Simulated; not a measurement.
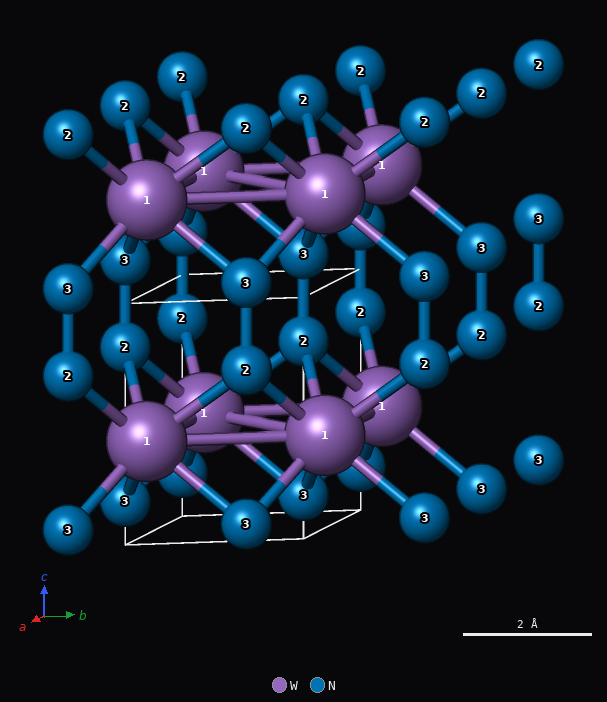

Figure 1. The structure as given in the input (ball-and-stick view of the cell of the calculation, repeated 2 × 2 × 2, seen slightly off an axis; atoms are numbered from 1 in the order of the input). An atom can appear more than once, as a periodic image.

**WN2: geometry relaxation (part 1 of 2)**

- system: WN2 (3 atoms in the cell)
- method: DFT PBE, scalar-relativistic, plane waves, PAW, no spin polarisation

The structure comes from a database or a generator, so it may or may not be a known phase. Figures and captions count atoms from 1; the log counts them from 0 in places.

What the program printed
```
Engine: dft, x86_64-unknown-linux-gnu
Pseudopotentials: kind: paw
Pseudopotential: W, paw, valence charge 14, recommended cutoff 420 eV (normal), W.paw
Pseudopotential: N, paw, valence charge 5, recommended cutoff 420 eV (normal), N.paw
Functional definition: PBE
  parameter kappa = 0.804
  parameter beta = 0.06672455060314922
  exchange = pbe_x(kappa = kappa, mu = beta*pi^2/3)
  correlation = pbe_c(beta = beta)
Crystal: 3 atoms, lattice volume = 27.257 Å³
Basis set: ecut = 420 eV, 529 PW (Γ), exchange–correlation on 40×40×54 points (8 copies of the dense FFT grid, shifted against one another)
Bands: 16, of which v1, the nominal top of the filled ones, is band 12 counted from 1 (11 counted from 0)
Symmetry: 12 space group operations
Space group: P-6m2 (ITA 187), of the structure as read, at distance tolerance 3.0e-5 Å
k-points: 95 of 1152 (time reversal used)
Non-local potential: W, projectors of the file, l = 0: 3, l = 1: 2, l = 2: 2, l = 3: 1
Non-local potential: N, projectors of the file, l = 0: 2, l = 1: 2, l = 2: 1
PAW form: soft (Blöchl's): semilocal exchange-correlation on the pseudo side does not see the compensation charge
PAW one-centre angular grid: W, 590 points (default); XC on 64 Gauss nodes
PAW one-centre angular grid: N, 110 points (default); XC on 64 Gauss nodes
Initial density: superposition of atomic densities (neutral atoms: chi_scale 0, normalization atom), corrected by the library's trained network
Initial wavefunctions: pseudopotential atomic-orbital guess
Functional: x = pbe(κ = 0.804, μ = 0.2195149727645171), c = pbe(β = 0.06672455060314922)
SCF iter   1: F=—  HF=-11153.489401 eV  |F-HF|=—  |Δ(HF+E_count)|=         —  Δρ=1.23e-2  dr2=1.98e-2  ethr=1.77e-3  ⟨swp⟩=6.1  Hψ=8225  notcnv=0
preconditioner: auto → none  [insulator: Δε(μ)=1.253 eV  Ē_g=12.416 eV  σ=0.020 eV  W_gap=1.00  n_scr=8 (ndim 8)  ℏωp=28.4 eV  f_vac=0.000  D(μ)=0.00/eV (n_scr^D=0)  ε∞_Penn≈6.3]
SCF iter   2: F=—  HF=-11153.488758 eV  |F-HF|=—  |Δ(HF+E_count)|=   6.43e-4  Δρ=5.79e-3  dr2=3.52e-3  ethr=8.26e-5  ⟨swp⟩=2.0  Hψ=2669  notcnv=0
SCF iter   3: F=—  HF=-11153.489346 eV  |F-HF|=—  |Δ(HF+E_count)|=   5.88e-4  Δρ=5.45e-4  dr2=4.79e-5  ethr=1.47e-5  ⟨swp⟩=2.8  Hψ=2542  notcnv=0
SCF iter   4: F=—  HF=-11153.489340 eV  |F-HF|=—  |Δ(HF+E_count)|=   6.26e-6  Δρ=1.36e-4  dr2=1.49e-6  ethr=2.00e-7  ⟨swp⟩=2.1  Hψ=2283  notcnv=0
iter 5 did not close the SCF: its close was put off for the readings that it lacked (scf_convergence_deferred on its scf_iter line)
SCF iter   5: F=-11153.489341 eV  HF=-11153.489341 eV  |F-HF|=6.52e-9  |Δ(HF+E_count)|=   1.31e-6  Δρ=2.44e-5  dr2=5.70e-8  ethr=6.19e-9  ⟨swp⟩=2.0  Hψ=2540  notcnv=0
SCF iter   6: F=-11153.489341 eV  HF=-11153.489341 eV  |F-HF|=1.21e-9  |Δ(HF+E_count)|=   1.77e-8  Δρ=4.91e-6  dr2=1.82e-9  ethr=2.37e-10  ⟨swp⟩=7.0  Hψ=9930  notcnv=0
SCF 1 converged in 6 iterations: F = -11153.489341 eV  dr2 = 1.82e-9
  greatest PAW one-centre occupation: 1.000 electrons in one spin orbital (limit 2), on the W atom at site 0 (counted from 0), in its partial waves of l = 0
relax step   1: F+E_penalty+E_count = -11153.48934114 eV  Δ(F+E_penalty+E_count) = +0.000e0 eV  max|allowed force component| = 1.331e-1 eV/Å  Δτ_max = 0.0000 Å  P = +24.973 GPa  Ω = 27.257 Å³  fix = [volume]  reactions: volume +24.973 GPa  (6 SCF iters, dr2 threshold 1.00e-7 eV, accepted)
Initial density: handed on by an earlier stage of this run
Initial wavefunctions: those handed on with the density
iter 1 solved again at ethr=2.61e-6 eV; its pass at ethr=3.10e-3 eV (dr2=6.26e-4 eV) is discarded
SCF iter   1: F=—  HF=-11153.490701 eV  |F-HF|=—  |Δ(HF+E_count)|=         —  Δρ=2.15e-3  dr2=6.91e-4  ethr=2.61e-6  ⟨swp⟩=2.4  Hψ=10844  notcnv=0
preconditioner: auto → none  [insulator: Δε(μ)=1.166 eV  Ē_g=12.402 eV  σ=0.020 eV  W_gap=1.00  n_scr=8 (ndim 8)  ℏωp=28.4 eV  f_vac=0.000  D(μ)=0.00/eV (n_scr^D=0)  ε∞_Penn≈6.3]
SCF iter   2: F=—  HF=-11153.490531 eV  |F-HF|=—  |Δ(HF+E_count)|=   1.71e-4  Δρ=8.75e-4  dr2=8.39e-5  ethr=2.61e-6  ⟨swp⟩=2.2  Hψ=2156  notcnv=0
SCF iter   3: F=—  HF=-11153.490494 eV  |F-HF|=—  |Δ(HF+E_count)|=   3.66e-5  Δρ=1.72e-4  dr2=2.06e-6  ethr=3.50e-7  ⟨swp⟩=2.3  Hψ=2269  notcnv=0
iter 4 did not close the SCF: its close was put off for the readings that it lacked (scf_convergence_deferred on its scf_iter line)
SCF iter   4: F=-11153.490495 eV  HF=-11153.490495 eV  |F-HF|=3.26e-8  |Δ(HF+E_count)|=   7.42e-7  Δρ=2.08e-5  dr2=7.67e-8  ethr=8.56e-9  ⟨swp⟩=2.2  Hψ=2329  notcnv=0
iter 5 did not close the SCF: its close was put off for the readings that it lacked (scf_convergence_deferred on its scf_iter line)
SCF iter   5: F=-11153.490495 eV  HF=-11153.490495 eV  |F-HF|=5.07e-10  |Δ(HF+E_count)|=  3.62e-10  Δρ=3.60e-6  dr2=1.22e-9  ethr=3.19e-10  ⟨swp⟩=2.0  Hψ=2318  notcnv=0
SCF iter   6: F=-11153.490495 eV  HF=-11153.490495 eV  |F-HF|=2.18e-11  |Δ(HF+E_count)|=  7.60e-10  Δρ=7.14e-7  dr2=4.48e-11  ethr=5.07e-12  ⟨swp⟩=5.8  Hψ=8668  notcnv=0
SCF 2 converged in 6 iterations: F = -11153.490495 eV  dr2 = 4.48e-11
relax step   2: F+E_penalty+E_count = -11153.49049473 eV  Δ(F+E_penalty+E_count) = -1.154e-3 eV  max|allowed force component| = 1.913e-2 eV/Å  Δτ_max = 0.0049 Å  P = +23.683 GPa  Ω = 27.257 Å³  energy of the carried Pulay correction = +4.021e-17 eV  fix = [volume]  reactions: volume +23.683 GPa  (6 SCF iters, dr2 threshold 3.00e-7 eV, accepted)
iter 1 solved again at ethr=3.47e-7 eV; its pass at ethr=3.10e-3 eV (dr2=8.32e-5 eV) is discarded
SCF iter   1: F=—  HF=-11153.491556 eV  |F-HF|=—  |Δ(HF+E_count)|=         —  Δρ=8.66e-4  dr2=1.17e-4  ethr=3.47e-7  ⟨swp⟩=3.0  Hψ=10499  notcnv=0
preconditioner: auto → none  [insulator: Δε(μ)=1.201 eV  Ē_g=12.422 eV  σ=0.020 eV  W_gap=1.00  n_scr=8 (ndim 8)  ℏωp=28.4 eV  f_vac=0.000  D(μ)=0.00/eV (n_scr^D=0)  ε∞_Penn≈6.2]
SCF iter   2: F=—  HF=-11153.491503 eV  |F-HF|=—  |Δ(HF+E_count)|=   5.24e-5  Δρ=3.50e-4  dr2=1.41e-5  ethr=3.47e-7  ⟨swp⟩=2.0  Hψ=2158  notcnv=0
SCF iter   3: F=—  HF=-11153.491502 eV  |F-HF|=—  |Δ(HF+E_count)|=   1.10e-6  Δρ=6.96e-5  dr2=3.39e-7  ethr=5.88e-8  ⟨swp⟩=2.3  Hψ=2257  notcnv=0
iter 4 did not close the SCF: its close was put off for the readings that it lacked (scf_convergence_deferred on its scf_iter line)
SCF iter   4: F=-11153.491502 eV  HF=-11153.491502 eV  |F-HF|=3.97e-9  |Δ(HF+E_count)|=   1.27e-7  Δρ=7.41e-6  dr2=9.71e-9  ethr=1.41e-9  ⟨swp⟩=2.1  Hψ=2319  notcnv=0
iter 5 did not close the SCF: its close was put off for the readings that it lacked (scf_convergence_deferred on its scf_iter line)
SCF iter   5: F=-11153.491502 eV  HF=-11153.491502 eV  |F-HF|=6.91e-11  |Δ(HF+E_count)|=  2.62e-10  Δρ=1.51e-6  dr2=2.24e-10  ethr=4.05e-11  ⟨swp⟩=2.1  Hψ=2368  notcnv=0
SCF iter   6: F=-11153.491502 eV  HF=-11153.491502 eV  |F-HF|=5.46e-12  |Δ(HF+E_count)|=  1.04e-10  Δρ=2.70e-7  dr2=7.56e-12  ethr=1.00e-12  ⟨swp⟩=5.3  Hψ=8103  notcnv=0
SCF 3 converged in 6 iterations: F = -11153.491502 eV  dr2 = 7.56e-12
relax step   3: F+E_penalty+E_count = -11153.49150246 eV  Δ(F+E_penalty+E_count) = -1.008e-3 eV  max|allowed force component| = 5.123e-2 eV/Å  Δτ_max = 0.0018 Å  P = +24.196 GPa  Ω = 27.257 Å³  fix = [volume]  reactions: volume +24.196 GPa  (6 SCF iters, dr2 threshold 3.00e-7 eV, accepted)
iter 1 solved again at ethr=3.43e-8 eV; its pass at ethr=3.10e-3 eV (dr2=8.23e-6 eV) is discarded
SCF iter   1: F=—  HF=-11153.491567 eV  |F-HF|=—  |Δ(HF+E_count)|=         —  Δρ=2.47e-4  dr2=9.96e-6  ethr=3.43e-8  ⟨swp⟩=2.6  Hψ=9761  notcnv=0
preconditioner: auto → none  [insulator: Δε(μ)=1.205 eV  Ē_g=12.421 eV  σ=0.020 eV  W_gap=1.00  n_scr=8 (ndim 8)  ℏωp=28.4 eV  f_vac=0.000  D(μ)=0.00/eV (n_scr^D=0)  ε∞_Penn≈6.2]
SCF iter   2: F=—  HF=-11153.491541 eV  |F-HF|=—  |Δ(HF+E_count)|=   2.60e-5  Δρ=9.17e-5  dr2=1.01e-6  ethr=3.43e-8  ⟨swp⟩=2.1  Hψ=2148  notcnv=0
iter 3 did not close the SCF: its close was put off for the readings that it lacked (scf_convergence_deferred on its scf_iter line)
SCF iter   3: F=-11153.491541 eV  HF=-11153.491541 eV  |F-HF|=1.35e-8  |Δ(HF+E_count)|=   4.35e-9  Δρ=1.69e-5  dr2=1.71e-8  ethr=4.23e-9  ⟨swp⟩=2.0  Hψ=2160  notcnv=0
iter 4 did not close the SCF: its close was put off for the readings that it lacked (scf_convergence_deferred on its scf_iter line)
SCF iter   4: F=-11153.491541 eV  HF=-11153.491541 eV  |F-HF|=2.44e-10  |Δ(HF+E_count)|=   1.55e-8  Δρ=2.33e-6  dr2=8.23e-10  ethr=7.12e-11  ⟨swp⟩=2.3  Hψ=2205  notcnv=0
iter 5 did not close the SCF: its close was put off for the readings that it lacked (scf_convergence_deferred on its scf_iter line)
SCF iter   5: F=-11153.491541 eV  HF=-11153.491541 eV  |F-HF|=0.00e0  |Δ(HF+E_count)|=  5.28e-11  Δρ=4.25e-7  dr2=1.65e-11  ethr=3.43e-12  ⟨swp⟩=2.0  Hψ=2186  notcnv=0
SCF iter   6: F=-11153.491541 eV  HF=-11153.491541 eV  |F-HF|=3.64e-12  |Δ(HF+E_count)|=  1.82e-12  Δρ=6.44e-8  dr2=4.65e-13  ethr=1.00e-12  ⟨swp⟩=5.0  Hψ=7084  notcnv=0
SCF 4 converged in 6 iterations: F = -11153.491541 eV  dr2 = 4.65e-13
relax step   4: F+E_penalty+E_count = -11153.49154075 eV  Δ(F+E_penalty+E_count) = -3.828e-5 eV  max|allowed force component| = 1.983e-3 eV/Å  Δτ_max = 0.0007 Å  P = +24.174 GPa  Ω = 27.257 Å³  energy of the carried Pulay correction = +4.021e-17 eV  fix = [volume]  reactions: volume +24.174 GPa  (6 SCF iters, dr2 threshold 1.64e-7 eV, accepted)
Initial wavefunctions: pseudopotential atomic-orbital guess (no wavefunctions were taken with the density)
iter 1 solved again at ethr=1.88e-7 eV; its pass at ethr=3.10e-3 eV (dr2=4.52e-5 eV) is discarded
SCF iter   1: F=—  HF=-11153.491362 eV  |F-HF|=—  |Δ(HF+E_count)|=         —  Δρ=6.11e-5  dr2=5.02e-8  ethr=1.88e-7  ⟨swp⟩=3.8  Hψ=11871  notcnv=0
SCF iter   2: F=—  HF=-11153.491341 eV  |F-HF|=—  |Δ(HF+E_count)|=   2.10e-5  Δρ=3.06e-5  dr2=1.17e-8  ethr=2.09e-10  ⟨swp⟩=3.0  Hψ=2955  notcnv=0
SCF iter   3: F=—  HF=-11153.491342 eV  |F-HF|=—  |Δ(HF+E_count)|=   9.39e-7  Δρ=3.72e-6  dr2=7.20e-10  ethr=4.89e-11  ⟨swp⟩=2.0  Hψ=2273  notcnv=0
iter 4 did not close the SCF: its close was put off for the readings that it lacked (scf_convergence_deferred on its scf_iter line)
SCF iter   4: F=-11153.491342 eV  HF=-11153.491342 eV  |F-HF|=1.46e-11  |Δ(HF+E_count)|=   1.10e-8  Δρ=4.95e-7  dr2=3.85e-11  ethr=3.00e-12  ⟨swp⟩=2.0  Hψ=2278  notcnv=0
iter 5 did not close the SCF: its close was put off for the readings that it lacked (scf_convergence_deferred on its scf_iter line)
SCF iter   5: F=-11153.491342 eV  HF=-11153.491342 eV  |F-HF|=3.64e-12  |Δ(HF+E_count)|=  3.64e-12  Δρ=1.73e-7  dr2=4.26e-12  ethr=1.00e-12  ⟨swp⟩=1.0  Hψ=1520  notcnv=0
iter 6 did not close the SCF: its close was put off for the readings that it lacked (scf_convergence_deferred on its scf_iter line)
SCF iter   6: F=-11153.491342 eV  HF=-11153.491342 eV  |F-HF|=3.64e-12  |Δ(HF+E_count)|=    0.00e0  Δρ=1.99e-8  dr2=4.77e-14  ethr=1.00e-12  ⟨swp⟩=1.0  Hψ=1520  notcnv=0
iter 7 did not close the SCF: its close was put off for the readings that it lacked (scf_convergence_deferred on its scf_iter line)
SCF iter   7: F=-11153.491342 eV  HF=-11153.491342 eV  |F-HF|=0.00e0  |Δ(HF+E_count)|=    0.00e0  Δρ=8.76e-9  dr2=9.41e-15  ethr=1.00e-12  ⟨swp⟩=1.0  Hψ=1520  notcnv=0
SCF iter   8: F=-11153.491342 eV  HF=-11153.491342 eV  |F-HF|=3.64e-12  |Δ(HF+E_count)|=  3.64e-12  Δρ=3.01e-9  dr2=2.04e-15  ethr=1.00e-12  ⟨swp⟩=3.1  Hψ=5212  notcnv=0
SCF 5 converged in 8 iterations: F = -11153.491342 eV  dr2 = 2.04e-15
relax step   5: F+E_penalty+E_count = -11153.49134242 eV  Δ(F+E_penalty+E_count) = +1.983e-4 eV  max|allowed force component| = 2.019e-3 eV/Å  Δτ_max = 0.0000 Å  P = +24.166 GPa  Ω = 27.257 Å³  fix = [volume]  reactions: volume +24.166 GPa  stress off target by 1.19e-1 GPa on what of the cell is left free  SCF on the basis re-selected at this cell (its energy is not comparable with the rows above)  (8 SCF iters)
basis re-selected at this cell: Δ(F+E_penalty+E_count) = +1.983e-4 eV, ΔP = -0.008 GPa vs the last step (what re-selecting the basis moved, of the pressure what is left beyond the Pulay correction that the steps carried, after the strain that the cell walked since its last selection, with what the two solves' SCF thresholds leave and, on support functions, any second-order correction that the steps lacked; it is no measure of the basis error at this ecutwfc). This SCF's stress stands 1.19e-1 GPa from its target on what of the cell is left free (relax.cell.stress_tol is 1.00e-1 GPa) and its largest allowed force component is 2.02e-3 eV/Å (relax.f_tol is 1.00e-2 eV/Å): not within both, so this SCF does not close the relaxation
iter 1 solved again at ethr=9.80e-10 eV; its pass at ethr=3.10e-3 eV (dr2=2.35e-7 eV) is discarded
SCF iter   1: F=—  HF=-11153.491362 eV  |F-HF|=—  |Δ(HF+E_count)|=         —  Δρ=4.68e-5  dr2=3.35e-7  ethr=9.80e-10  ⟨swp⟩=3.0  Hψ=10279  notcnv=0
preconditioner: auto → none  [insulator: Δε(μ)=1.207 eV  Ē_g=12.421 eV  σ=0.020 eV  W_gap=1.00  n_scr=8 (ndim 8)  ℏωp=28.4 eV  f_vac=0.000  D(μ)=0.00/eV (n_scr^D=0)  ε∞_Penn≈6.2]
SCF iter   2: F=—  HF=-11153.491338 eV  |F-HF|=—  |Δ(HF+E_count)|=   2.39e-5  Δρ=1.88e-5  dr2=4.00e-8  ethr=9.80e-10  ⟨swp⟩=2.0  Hψ=2163  notcnv=0
iter 3 did not close the SCF: its close was put off for the readings that it lacked (scf_convergence_deferred on its scf_iter line)
SCF iter   3: F=-11153.491338 eV  HF=-11153.491338 eV  |F-HF|=8.91e-11  |Δ(HF+E_count)|=   2.93e-9  Δρ=3.76e-6  dr2=9.89e-10  ethr=1.67e-10  ⟨swp⟩=2.3  Hψ=2254  notcnv=0
iter 4 did not close the SCF: its close was put off for the readings that it lacked (scf_convergence_deferred on its scf_iter line)
SCF iter   4: F=-11153.491338 eV  HF=-11153.491338 eV  |F-HF|=5.46e-12  |Δ(HF+E_count)|=  3.75e-10  Δρ=3.66e-7  dr2=2.17e-11  ethr=4.12e-12  ⟨swp⟩=2.1  Hψ=2319  notcnv=0
iter 5 did not close the SCF: its close was put off for the readings that it lacked (scf_convergence_deferred on its scf_iter line)
SCF iter   5: F=-11153.491338 eV  HF=-11153.491338 eV  |F-HF|=1.82e-12  |Δ(HF+E_count)|=    0.00e0  Δρ=7.39e-8  dr2=5.81e-13  ethr=1.00e-12  ⟨swp⟩=1.0  Hψ=1520  notcnv=0
iter 6 did not close the SCF: its close was put off for the readings that it lacked (scf_convergence_deferred on its scf_iter line)
SCF iter   6: F=-11153.491338 eV  HF=-11153.491338 eV  |F-HF|=0.00e0  |Δ(HF+E_count)|=  5.46e-12  Δρ=2.14e-8  dr2=6.49e-14  ethr=1.00e-12  ⟨swp⟩=1.0  Hψ=1520  notcnv=0
SCF iter   7: F=-11153.491338 eV  HF=-11153.491338 eV  |F-HF|=7.28e-12  |Δ(HF+E_count)|=    0.00e0  Δρ=3.83e-9  dr2=4.00e-15  ethr=1.00e-12  ⟨swp⟩=4.0  Hψ=5844  notcnv=0
SCF 6 converged in 7 iterations: F = -11153.491338 eV  dr2 = 4.00e-15
```

Time and hardware: a run of the PBE fixed-volume relaxation behind this (3 atoms in its input) needed 67 s of wall time on one thread of Intel Xeon at 2.5 GHz (Skylake/Cascade Lake), with a peak memory of 0.38 GiB. Command: `dft run input.yaml --threads 1 --pin off --max-ram 2560MiB --backend cpu --events-out ev --progress --plain --runs-dir out`. The host was shared with other jobs. The program was a development build.
